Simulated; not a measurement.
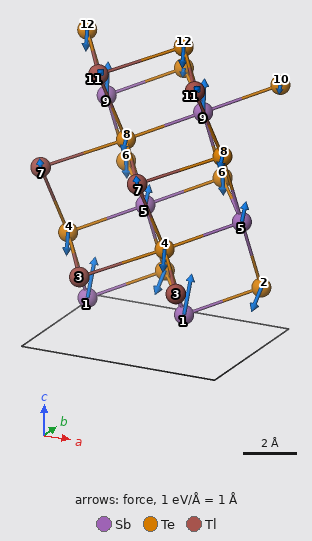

Starting geometry of a slab of composition TlSbTe₂ (cut from the R-3m phase) with the computed forces as blue arrows. The picture is a ball-and-stick view of the 2 × 1 repeat of the cell, outlined in the plane, without the vacuum, seen slightly off an axis.

Case: (1 0 1) slab, atoms relaxed. The slab is the (1 0 1) face of TlSbTe2.

Computed with an electronic-structure code, DFT PBE, scalar-relativistic, plane waves, PAW. Settings: plane-wave cutoff 420 eV; k-point mesh 8 × 5 × 1; occupations gaussian; smearing width 0.05 eV; no spin polarisation; dipole correction; atoms relaxed in a fixed cell; force threshold 0.02 eV/Å; at most 60 steps.

**Is this structure relaxed? If not, where do the atoms go?**

It isn't relaxed: the largest force vector, on Sb1, is 1.61 eV/Å. The final displacements follow the starting forces only in part (cosine between the two patterns 0.67). The largest move relative to the layer's centre is that of Te2, 0.53 Å at 37° to the normal (−c side). Largest moves by element: Te 0.53 Å, Tl 0.46 Å, Sb 0.39 Å. The cell stays as it was. Some distances before and after: Te6–Sb9 3.115 → 3.659 Å, Te2–Sb5 3.115 → 3.586 Å, Sb9–Te12 3.115 → 2.794 Å, Te8–Sb9 3.115 → 3.425 Å. Among the angles between lasting bonds that change: Te2–Sb1–Te4 87.6° → 101.3°, Te4–Sb5–Te6 180.0° → 167.3°, Sb9–Te8–Tl11 92.7° → 81.2°. The energy falls by 1.280 eV per cell of the calculation in 8 geometry steps. The largest force component goes from 1.5 to 0.0081 eV/Å. The run took roughly 23 core-minutes on a shared host.
